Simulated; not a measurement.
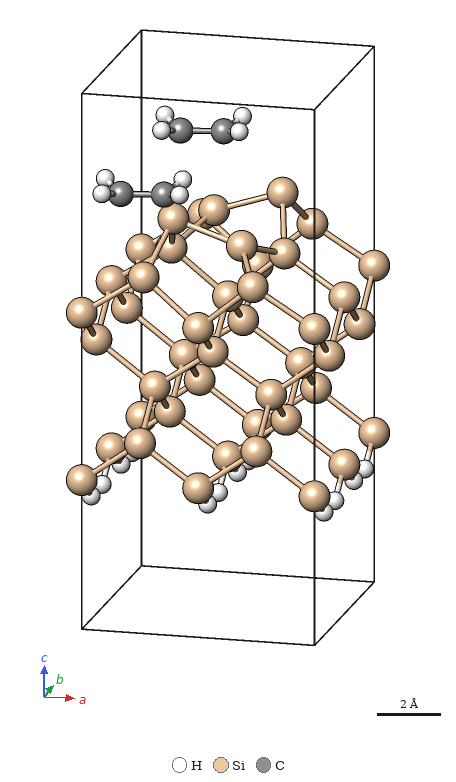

Figure 1. The starting structure (ball-and-stick view of the cell of the calculation, with the vacuum cut short, seen slightly off an axis). An atom can appear more than once, as a periodic image.

**Geometry relaxation, with input and output: CH6Si14 (part 1 of 5)**

- system: CH6Si14 (slab, 42 atoms in the cell)
- method: DFT PBE+D3(BJ), scalar-relativistic, plane waves, PAW, no spin polarisation

The structure derives from an entry of the Crystallography Open Database. The input holds or restrains some coordinates.

Input
```yaml
crystal:
  lattice:
    - [7.6671912071, 0.0, 0.0]
    - [0.0, 7.6671912071, 0.0]
    - [0.0, 0.0, 28.3426103428]
  atoms:
    - { symbol: H, position: [0.5, 0.3413258562, 0.299901805] }
    - { symbol: H, position: [0.5, 0.6586741438, 0.299901805] }
    - { symbol: H, position: [0.5, 0.8413258562, 0.299901805] }
    - { symbol: H, position: [0.5, 0.1586741438, 0.299901805] }
    - { symbol: H, position: [0.0, 0.6586741438, 0.299901805] }
    - { symbol: H, position: [0.0, 0.3413258562, 0.299901805] }
    - { symbol: H, position: [0.0, 0.1586741438, 0.299901805] }
    - { symbol: H, position: [0.0, 0.8413258562, 0.299901805] }
    - { symbol: Si, position: [0.5, 0.5, 0.3302563133] }
    - { symbol: Si, position: [0.5, 0.0, 0.3302563133] }
    - { symbol: Si, position: [0.0, 0.5, 0.3302563133] }
    - { symbol: Si, position: [0.0, 0.0, 0.3302563133] }
    - { symbol: Si, position: [0.75, 0.5, 0.3780776221] }
    - { symbol: Si, position: [0.75, 0.0, 0.3780776221] }
    - { symbol: Si, position: [0.25, 0.5, 0.3780776221] }
    - { symbol: Si, position: [0.25, 0.0, 0.3780776221] }
    - { symbol: Si, position: [0.75, 0.75, 0.4258989311] }
    - { symbol: Si, position: [0.75, 0.25, 0.4258989311] }
    - { symbol: Si, position: [0.25, 0.75, 0.4258989311] }
    - { symbol: Si, position: [0.25, 0.25, 0.4258989311] }
    - { symbol: Si, position: [0.0013273795, 0.75, 0.4762395904] }
    - { symbol: Si, position: [-0.0013273795, 0.25, 0.4762395904] }
    - { symbol: Si, position: [0.5012195402, 0.75, 0.4713801939] }
    - { symbol: Si, position: [0.4987804598, 0.25, 0.4713801939] }
    - { symbol: Si, position: [0.0, 0.0, 0.5260695028] }
    - { symbol: Si, position: [0.0, 0.5, 0.5260695028] }
    - { symbol: Si, position: [0.5, 0.0, 0.5178033192] }
    - { symbol: Si, position: [0.5, 0.5, 0.5178033192] }
    - { symbol: Si, position: [0.2614780175, 0.0155182396, 0.5712646603] }
    - { symbol: Si, position: [0.2614780175, 0.4844817604, 0.5712646603] }
    - { symbol: Si, position: [0.7385219825, -0.0155182396, 0.5712646603] }
    - { symbol: Si, position: [0.7385219825, 0.5155182396, 0.5712646603] }
    - { symbol: Si, position: [0.329679467, 0.25, 0.6237551315] }
    - { symbol: Si, position: [0.3763134333, 0.75, 0.5976711172] }
    - { symbol: Si, position: [0.6236865667, 0.25, 0.5976711172] }
    - { symbol: Si, position: [0.670320533, 0.75, 0.6237551315] }
    - { symbol: C, position: [0.3529964501, 0.0, 0.671033769] }
    - { symbol: C, position: [0.1763177567, -0.0343541297, 0.671033769] }
    - { symbol: H, position: [0.4458167386, -0.1015333716, 0.6798544103] }
    - { symbol: H, position: [0.4010070043, 0.1289170981, 0.6798544103] }
    - { symbol: H, position: [0.1283072025, -0.1632712278, 0.6798544103] }
    - { symbol: H, position: [0.0834974682, 0.0671792419, 0.6798544103] }
basis:
  ecutwfc: 420
kpoints:
  mp_grid: { grid: [4, 4, 1] }
hamiltonian:
  xc: pbe
  dispersion: d3bj
scf:
  occupations: { method: gaussian, width: 0.05 }
output:
  forces: true
  eigenvalues: true
  write_density: true
  write_potential: true
  elf: true
  volumetric_format: npy
relax:
  adjacent_minimum: "off"
  f_tol: 0.03
  max_steps: 70
  constraints:
    - { sites: [0, 1, 2, 3, 4, 5, 6, 7, 8, 9, 10, 11, 12, 13, 14, 15, 16, 17, 18, 19] }
efield:
  axis: 3
  dipole_correction: true
```

Hardware: 8 threads of Arm Neoverse N1, 98 GiB of memory available, shared host.

Command:
```bash
dft run input.yaml --threads 8 --pin off --max-ram 22528MiB --backend cpu --events-out ev --progress --plain --runs-dir out
```

What the program printed
```
Engine: dft, aarch64-unknown-linux-gnu
Pseudopotentials: kind: paw
Pseudopotential: H, paw, valence charge 1, recommended cutoff 420 eV (normal), H.paw
Pseudopotential: Si, paw, valence charge 4, recommended cutoff 420 eV (normal), Si.paw
Pseudopotential: C, paw, valence charge 4, recommended cutoff 420 eV (normal), C.paw
Functional definition: PBE
  parameter kappa = 0.804
  parameter beta = 0.06672455060314922
  exchange = pbe_x(kappa = kappa, mu = beta*pi^2/3)
  correlation = pbe_c(beta = beta)
Crystal: 42 atoms, lattice volume = 1666.144 Å³
Basis set: ecut = 420 eV, 32547 PW (Γ), exchange–correlation on 108×108×384 points (8 copies of the dense FFT grid, shifted against one another)
Bands: 108, of which v1, the nominal top of the filled ones, is band 66 counted from 1 (65 counted from 0)
Symmetry: 1 space group operations
Space group: P1 (ITA 1), of the structure as read, at distance tolerance 1.2e-4 Å
k-points: 10 of 16 (time reversal used)
Non-local potential: H, projectors of the file, l = 0: 2, l = 1: 1
Non-local potential: Si, projectors of the file, l = 0: 2, l = 1: 2, l = 2: 2
Non-local potential: C, projectors of the file, l = 0: 2, l = 1: 2, l = 2: 1
PAW form: soft (Blöchl's): semilocal exchange-correlation on the pseudo side does not see the compensation charge
PAW one-centre angular grid: H, 110 points (default); XC on 64 Gauss nodes
PAW one-centre angular grid: Si, 110 points (default); XC on 64 Gauss nodes
PAW one-centre angular grid: C, 110 points (default); XC on 64 Gauss nodes
Initial density: superposition of atomic densities (neutral atoms: chi_scale 0, normalization atom), corrected by the library's trained network
Initial wavefunctions: pseudopotential atomic-orbital guess
Functional: x = pbe(κ = 0.804, μ = 0.2195149727645171), c = pbe(β = 0.06672455060314922)
SCF iter   1: F=—  HF=-18493.956984 eV  |F-HF|=—  |Δ(HF+E_count)|=         —  Δρ=3.04e-3  dr2=7.74e-1  ethr=1.77e-3  p=-0.207 e·Å  D=-2.24e-2 V/Å  ΔV_dip=0.64 eV  dr2_dipole=3.28e-1  V_vac-E_F(+/−)=4.62/3.98 eV  ⟨swp⟩=7.8  Hψ=6052  notcnv=0  defer=199
efield: sawtooth ramp at fractional position 0.9399 (placed from the atoms, in the widest stretch of the axis that holds none; the zero of the levels goes with the place), width 0.1000; the density the first Hamiltonian is built on has a dipole p = -0.207 e·Å; the dipole correction subtracts the counter field D = -2.24e-2 V/Å, which shifts the + side's vacuum level by +0.64 eV against the − side's; the planar-averaged density in the ramp window peaks in size at 1.5e-5 e/Å³
preconditioner: auto → Resta (q_TF=auto, 1.788 Å⁻¹)  ε∞=2.5  [insulator: Δε(μ)=0.252 eV  Ē_g=8.520 eV  σ=0.050 eV  W_gap=1.00  n_scr=156 (ndim 8)  ℏωp=10.5 eV  f_vac=0.554  D(μ)=0.01/eV (n_scr^D=0)  ε∞_Penn≈2.5  vacuum switching on, ρ_ref=5.3e-3 e/Å³]
SCF iter   2: F=—  HF=-18493.968674 eV  |F-HF|=—  |Δ(HF+E_count)|=   1.17e-2  Δρ=2.59e-3  dr2=1.39e0  ethr=5.86e-4  p=0.322 e·Å  D=3.50e-2 V/Å  ΔV_dip=-0.99 eV  dr2_dipole=5.53e-1  V_vac-E_F(+/−)=4.10/5.09 eV  ⟨swp⟩=3.0  Hψ=1811  notcnv=0  defer=369
SCF iter   3: F=—  HF=-18493.833127 eV  |F-HF|=—  |Δ(HF+E_count)|=   1.36e-1  Δρ=1.21e-3  dr2=9.73e-2  ethr=5.86e-4  p=0.018 e·Å  D=1.93e-3 V/Å  ΔV_dip=-0.05 eV  dr2_dipole=3.70e-2  V_vac-E_F(+/−)=4.31/4.36 eV  ⟨swp⟩=2.5  Hψ=1247  notcnv=0  defer=330
SCF iter   4: F=—  HF=-18493.825157 eV  |F-HF|=—  |Δ(HF+E_count)|=   7.97e-3  Δρ=6.76e-4  dr2=1.56e-2  ethr=7.37e-5  p=0.109 e·Å  D=1.18e-2 V/Å  ΔV_dip=-0.34 eV  dr2_dipole=2.79e-5  V_vac-E_F(+/−)=4.13/4.47 eV  ⟨swp⟩=1.8  Hψ=1100  notcnv=0  defer=366
SCF iter   5: F=—  HF=-18493.825496 eV  |F-HF|=—  |Δ(HF+E_count)|=   3.39e-4  Δρ=2.39e-4  dr2=1.10e-3  ethr=1.18e-5  p=0.132 e·Å  D=1.43e-2 V/Å  ΔV_dip=-0.41 eV  dr2_dipole=1.31e-5  V_vac-E_F(+/−)=4.09/4.50 eV  ⟨swp⟩=2.1  Hψ=1512  notcnv=0  defer=367
SCF iter   6: F=—  HF=-18493.825926 eV  |F-HF|=—  |Δ(HF+E_count)|=   4.31e-4  Δρ=9.34e-5  dr2=1.52e-4  ethr=8.34e-7  p=0.134 e·Å  D=1.45e-2 V/Å  ΔV_dip=-0.41 eV  dr2_dipole=1.56e-7  V_vac-E_F(+/−)=4.08/4.49 eV  ⟨swp⟩=2.3  Hψ=1365  notcnv=0  defer=367
SCF iter   7: F=—  HF=-18493.826029 eV  |F-HF|=—  |Δ(HF+E_count)|=   1.02e-4  Δρ=2.95e-5  dr2=2.48e-5  ethr=1.15e-7  p=0.134 e·Å  D=1.46e-2 V/Å  ΔV_dip=-0.41 eV  dr2_dipole=1.70e-8  V_vac-E_F(+/−)=4.08/4.49 eV  ⟨swp⟩=2.0  Hψ=1372  notcnv=0  defer=367
SCF iter   8: F=-18493.826034 eV  HF=-18493.826035 eV  |F-HF|=1.39e-6  |Δ(HF+E_count)|=   6.55e-6  Δρ=1.45e-5  dr2=5.31e-6  ethr=1.70e-8  p=0.134 e·Å  D=1.46e-2 V/Å  ΔV_dip=-0.41 eV  dr2_dipole=4.32e-8  V_vac-E_F(+/−)=4.08/4.49 eV  ⟨swp⟩=30.6  Hψ=14075  notcnv=0
WARN: dispersion: an atom stands within reach of a switch of its C6 between two reference coordination numbers of its element: through that C6 alone, e_disp changes by 0.025 eV or more while the distances to its neighbours run over a stretch of 0.05 Å that contains this geometry (sites counted from 0 in the run's list of atoms or, in a supercell that it derives, in that cell's: here a list of 42) — site 33 (Si): coordination number 3.417 (about 3.25 to 3.59 with every neighbour 0.05 Å farther or nearer), switch near 3.404 between the references 3.868 (weight 0.52) and 2.941 (weight 0.48), e_disp changing by some 0.03 eV; site 34 (Si): coordination number 3.315 (about 3.17 to 3.46 with every neighbour 0.05 Å farther or nearer), switch near 3.404 between the references 2.941 (weight 0.66) and 3.868 (weight 0.34), e_disp changing by some 0.03 eV; some 0.06 eV in sum. This is how the published method behaves, and the energy and the forces stay consistent. Where you compare this geometry's total energy with another's, compare their components.e_disp too, and, where the geometries are yours to choose, keep both on one side of the switch, which a site's coordination number tells: a relaxation that ends in reach of it can search the other side under relax.adjacent_minimum: search, except where no move that the cell, the constraints and the symmetry allow carries the atom there
SCF 1 converged in 8 iterations: F = -18493.826034 eV  dr2 = 5.31e-6
  greatest PAW one-centre occupation: 0.689 electrons in one spin orbital (limit 2), on the Si atom at site 32 (counted from 0), in its partial waves of l = 0
relax step   1: F+E_penalty+E_count = -18493.82603379 eV  Δ(F+E_penalty+E_count) = +0.000e0 eV  max|allowed force component| = 2.831e0 eV/Å  Δτ_max = 0.0000 Å  (8 SCF iters, dr2 threshold 2.25e-5 eV, accepted)
Initial density: handed on by an earlier stage of this run
Initial wavefunctions: those handed on with the density
iter 1 solved again at ethr=3.26e-4 eV; its pass at ethr=3.10e-3 eV (dr2=4.30e-1 eV) is discarded
SCF iter   1: F=—  HF=-18495.110438 eV  |F-HF|=—  |Δ(HF+E_count)|=         —  Δρ=6.40e-3  dr2=4.57e-1  ethr=3.26e-4  p=0.134 e·Å  D=1.46e-2 V/Å  ΔV_dip=-0.41 eV  dr2_dipole=5.35e-3  V_vac-E_F(+/−)=4.14/4.55 eV  ⟨swp⟩=2.0  Hψ=4171  notcnv=0  defer=348
efield: sawtooth ramp at fractional position 0.9399 (handed on by an earlier solve), width 0.1000; the density the first Hamiltonian is built on has a dipole p = 0.134 e·Å; the dipole correction subtracts the counter field D = 1.46e-2 V/Å, which shifts the + side's vacuum level by -0.41 eV against the − side's; the planar-averaged density in the ramp window peaks in size at 2.5e-6 e/Å³
preconditioner: auto → Resta (q_TF=auto, 1.788 Å⁻¹)  ε∞=2.5  [insulator: Δε(μ)=0.171 eV  Ē_g=8.536 eV  σ=0.050 eV  W_gap=0.98  n_scr=156 (ndim 8)  ℏωp=10.5 eV  f_vac=0.553  D(μ)=0.15/eV (n_scr^D=0)  ε∞_Penn≈2.5  vacuum switching on, ρ_ref=5.3e-3 e/Å³]
SCF iter   2: F=—  HF=-18494.982875 eV  |F-HF|=—  |Δ(HF+E_count)|=   1.28e-1  Δρ=2.68e-3  dr2=5.56e-2  ethr=3.26e-4  p=0.045 e·Å  D=4.92e-3 V/Å  ΔV_dip=-0.14 eV  dr2_dipole=5.41e-4  V_vac-E_F(+/−)=4.38/4.52 eV  ⟨swp⟩=2.8  Hψ=1457  notcnv=0  defer=348
SCF iter   3: F=—  HF=-18494.981209 eV  |F-HF|=—  |Δ(HF+E_count)|=   1.67e-3  Δρ=6.48e-4  dr2=3.88e-2  ethr=4.21e-5  p=0.083 e·Å  D=9.04e-3 V/Å  ΔV_dip=-0.26 eV  dr2_dipole=1.45e-2  V_vac-E_F(+/−)=4.36/4.62 eV  ⟨swp⟩=2.0  Hψ=1889  notcnv=0  defer=361
SCF iter   4: F=—  HF=-18494.978022 eV  |F-HF|=—  |Δ(HF+E_count)|=   3.19e-3  Δρ=4.65e-4  dr2=8.34e-3  ethr=2.94e-5  p=0.024 e·Å  D=2.62e-3 V/Å  ΔV_dip=-0.07 eV  dr2_dipole=3.18e-3  V_vac-E_F(+/−)=4.42/4.49 eV  ⟨swp⟩=1.6  Hψ=1098  notcnv=0  defer=360
SCF iter   5: F=—  HF=-18494.977653 eV  |F-HF|=—  |Δ(HF+E_count)|=   3.70e-4  Δρ=1.78e-4  dr2=7.51e-4  ethr=6.32e-6  p=0.042 e·Å  D=4.54e-3 V/Å  ΔV_dip=-0.13 eV  dr2_dipole=1.22e-4  V_vac-E_F(+/−)=4.40/4.53 eV  ⟨swp⟩=1.4  Hψ=985  notcnv=0  defer=359
SCF iter   6: F=-18494.977614 eV  HF=-18494.977638 eV  |F-HF|=2.45e-5  |Δ(HF+E_count)|=   1.44e-5  Δρ=4.14e-5  dr2=4.17e-5  ethr=7.58e-8  p=0.046 e·Å  D=4.99e-3 V/Å  ΔV_dip=-0.14 eV  dr2_dipole=6.90e-6  V_vac-E_F(+/−)=4.39/4.53 eV  ⟨swp⟩=26.0  Hψ=12943  notcnv=0
WARN: dispersion: an atom stands within reach of a switch of its C6 between two reference coordination numbers of its element: through that C6 alone, e_disp changes by 0.025 eV or more while the distances to its neighbours run over a stretch of 0.05 Å that contains this geometry (sites counted from 0 in the run's list of atoms or, in a supercell that it derives, in that cell's: here a list of 42) — site 32 (Si): coordination number 3.338 (about 3.15 to 3.53 with every neighbour 0.05 Å farther or nearer), switch near 3.404 between the references 2.941 (weight 0.62) and 3.868 (weight 0.38), e_disp changing by some 0.03 eV; site 33 (Si): coordination number 3.402 (about 3.24 to 3.57 with every neighbour 0.05 Å farther or nearer), switch near 3.404 between the references 2.941 (weight 0.50) and 3.868 (weight 0.50), e_disp changing by some 0.03 eV; site 34 (Si): coordination number 3.314 (about 3.17 to 3.46 with every neighbour 0.05 Å farther or nearer), switch near 3.404 between the references 2.941 (weight 0.66) and 3.868 (weight 0.34), e_disp changing by some 0.03 eV; some 0.09 eV in sum. This is how the published method behaves, and the energy and the forces stay consistent. Where you compare this geometry's total energy with another's, compare their components.e_disp too, and, where the geometries are yours to choose, keep both on one side of the switch, which a site's coordination number tells: a relaxation that ends in reach of it can search the other side under relax.adjacent_minimum: search, except where no move that the cell, the constraints and the symmetry allow carries the atom there
SCF 2 converged in 6 iterations: F = -18494.977614 eV  dr2 = 4.17e-5
  greatest PAW one-centre occupation: 0.686 electrons in one spin orbital (limit 2), on the Si atom at site 32 (counted from 0), in its partial waves of l = 0
relax step   2: F+E_penalty+E_count = -18494.97761369 eV  Δ(F+E_penalty+E_count) = -1.152e0 eV  max|allowed force component| = 1.832e0 eV/Å  Δτ_max = 0.1946 Å  (6 SCF iters, dr2 threshold 1.00e-4 eV, accepted)
[... from here on the SCF iterations and repeated set-up lines of each step are left out, up to the last step ...]
SCF 3 converged in 6 iterations: F = -18495.438248 eV  dr2 = 1.90e-5
relax step   3: F+E_penalty+E_count = -18495.43824825 eV  Δ(F+E_penalty+E_count) = -4.606e-1 eV  max|allowed force component| = 1.042e0 eV/Å  Δτ_max = 0.1947 Å  (6 SCF iters, dr2 threshold 1.00e-4 eV, accepted)
SCF 4 converged in 7 iterations: F = -18495.701960 eV  dr2 = 6.22e-6
relax step   4: F+E_penalty+E_count = -18495.70195999 eV  Δ(F+E_penalty+E_count) = -2.637e-1 eV  max|allowed force component| = 3.300e-1 eV/Å  Δτ_max = 0.1949 Å  (7 SCF iters, dr2 threshold 1.00e-4 eV, accepted)
SCF 5 converged in 7 iterations: F = -18495.870607 eV  dr2 = 9.21e-6
relax step   5: F+E_penalty+E_count = -18495.87060672 eV  Δ(F+E_penalty+E_count) = -1.686e-1 eV  max|allowed force component| = 3.815e-1 eV/Å  Δτ_max = 0.2000 Å  (7 SCF iters, dr2 threshold 1.09e-5 eV, accepted)
SCF 6 converged in 7 iterations: F = -18495.997327 eV  dr2 = 3.70e-6
relax step   6: F+E_penalty+E_count = -18495.99732656 eV  Δ(F+E_penalty+E_count) = -1.267e-1 eV  max|allowed force component| = 2.924e-1 eV/Å  Δτ_max = 0.1949 Å  (7 SCF iters, dr2 threshold 1.46e-5 eV, accepted)
SCF 7 converged in 6 iterations: F = -18496.092164 eV  dr2 = 2.92e-5
relax step   7: F+E_penalty+E_count = -18496.09216383 eV  Δ(F+E_penalty+E_count) = -9.484e-2 eV  max|allowed force component| = 2.984e-1 eV/Å  Δτ_max = 0.2000 Å  (6 SCF iters, dr2 threshold 5.02e-5 eV, accepted)
SCF 8 converged in 7 iterations: F = -18496.171572 eV  dr2 = 7.22e-6
relax step   8: F+E_penalty+E_count = -18496.17157246 eV  Δ(F+E_penalty+E_count) = -7.941e-2 eV  max|allowed force component| = 2.740e-1 eV/Å  Δτ_max = 0.1946 Å  (7 SCF iters, dr2 threshold 5.23e-5 eV, accepted)
SCF 9 converged in 7 iterations: F = -18496.254617 eV  dr2 = 1.00e-5
relax step   9: F+E_penalty+E_count = -18496.25461652 eV  Δ(F+E_penalty+E_count) = -8.304e-2 eV  max|allowed force component| = 2.933e-1 eV/Å  Δτ_max = 0.2000 Å  (7 SCF iters, dr2 threshold 6.33e-5 eV, accepted)
SCF 10 converged in 7 iterations: F = -18496.323516 eV  dr2 = 1.02e-5
relax step  10: F+E_penalty+E_count = -18496.32351554 eV  Δ(F+E_penalty+E_count) = -6.890e-2 eV  max|allowed force component| = 1.801e-1 eV/Å  Δτ_max = 0.1950 Å  (7 SCF iters, dr2 threshold 7.26e-5 eV, accepted)
SCF 11 converged in 8 iterations: F = -18496.386004 eV  dr2 = 1.77e-6
relax step  11: F+E_penalty+E_count = -18496.38600378 eV  Δ(F+E_penalty+E_count) = -6.249e-2 eV  max|allowed force component| = 1.331e-1 eV/Å  Δτ_max = 0.1963 Å  (8 SCF iters, dr2 threshold 1.22e-5 eV, accepted)
SCF 12 converged in 9 iterations: F = -18496.439578 eV  dr2 = 1.76e-7
relax step  12: F+E_penalty+E_count = -18496.43957777 eV  Δ(F+E_penalty+E_count) = -5.357e-2 eV  max|allowed force component| = 9.429e-2 eV/Å  Δτ_max = 0.1991 Å  (9 SCF iters, dr2 threshold 6.68e-6 eV, accepted)
SCF 13 converged in 10 iterations: F = -18496.475239 eV  dr2 = 1.16e-8
relax step  13: F+E_penalty+E_count = -18496.47523920 eV  Δ(F+E_penalty+E_count) = -3.566e-2 eV  max|allowed force component| = 9.610e-2 eV/Å  Δτ_max = 0.1932 Å  (10 SCF iters, dr2 threshold 4.46e-6 eV, accepted)
SCF 14 converged in 10 iterations: F = -18496.509397 eV  dr2 = 1.53e-8
relax step  14: F+E_penalty+E_count = -18496.50939667 eV  Δ(F+E_penalty+E_count) = -3.416e-2 eV  max|allowed force component| = 2.082e-1 eV/Å  Δτ_max = 0.1950 Å  (10 SCF iters, dr2 threshold 4.64e-6 eV, accepted)
SCF 15 converged in 7 iterations: F = -18496.552410 eV  dr2 = 1.39e-5
relax step  15: F+E_penalty+E_count = -18496.55241045 eV  Δ(F+E_penalty+E_count) = -4.301e-2 eV  max|allowed force component| = 2.515e-1 eV/Å  Δτ_max = 0.1950 Å  (7 SCF iters, dr2 threshold 4.34e-5 eV, accepted)
SCF 16 converged in 7 iterations: F = -18496.590403 eV  dr2 = 2.16e-5
relax step  16: F+E_penalty+E_count = -18496.59040295 eV  Δ(F+E_penalty+E_count) = -3.799e-2 eV  max|allowed force component| = 2.999e-1 eV/Å  Δτ_max = 0.1953 Å  (7 SCF iters, dr2 threshold 6.32e-5 eV, accepted)
SCF 17 converged in 7 iterations: F = -18496.607180 eV  dr2 = 1.28e-5
relax step  17: F+E_penalty+E_count = -18496.60717970 eV  Δ(F+E_penalty+E_count) = -1.678e-2 eV  max|allowed force component| = 1.503e-1 eV/Å  Δτ_max = 0.1941 Å  (7 SCF iters, dr2 threshold 8.99e-5 eV, accepted)
SCF 18 converged in 7 iterations: F = -18496.616044 eV  dr2 = 3.02e-6
relax step  18: F+E_penalty+E_count = -18496.61604409 eV  Δ(F+E_penalty+E_count) = -8.864e-3 eV  max|allowed force component| = 1.046e-1 eV/Å  Δτ_max = 0.1332 Å  (7 SCF iters, dr2 threshold 5.68e-6 eV, accepted)
SCF 19 converged in 7 iterations: F = -18496.622037 eV  dr2 = 8.56e-7
relax step  19: F+E_penalty+E_count = -18496.62203731 eV  Δ(F+E_penalty+E_count) = -5.993e-3 eV  max|allowed force component| = 8.722e-2 eV/Å  Δτ_max = 0.1050 Å  (7 SCF iters, dr2 threshold 2.75e-6 eV, accepted)
SCF 20 converged in 7 iterations: F = -18496.627675 eV  dr2 = 3.07e-6
relax step  20: F+E_penalty+E_count = -18496.62767454 eV  Δ(F+E_penalty+E_count) = -5.637e-3 eV  max|allowed force component| = 1.857e-1 eV/Å  Δτ_max = 0.1951 Å  (7 SCF iters, dr2 threshold 3.68e-6 eV, accepted)
SCF 21 converged in 6 iterations: F = -18496.633010 eV  dr2 = 3.40e-6
```
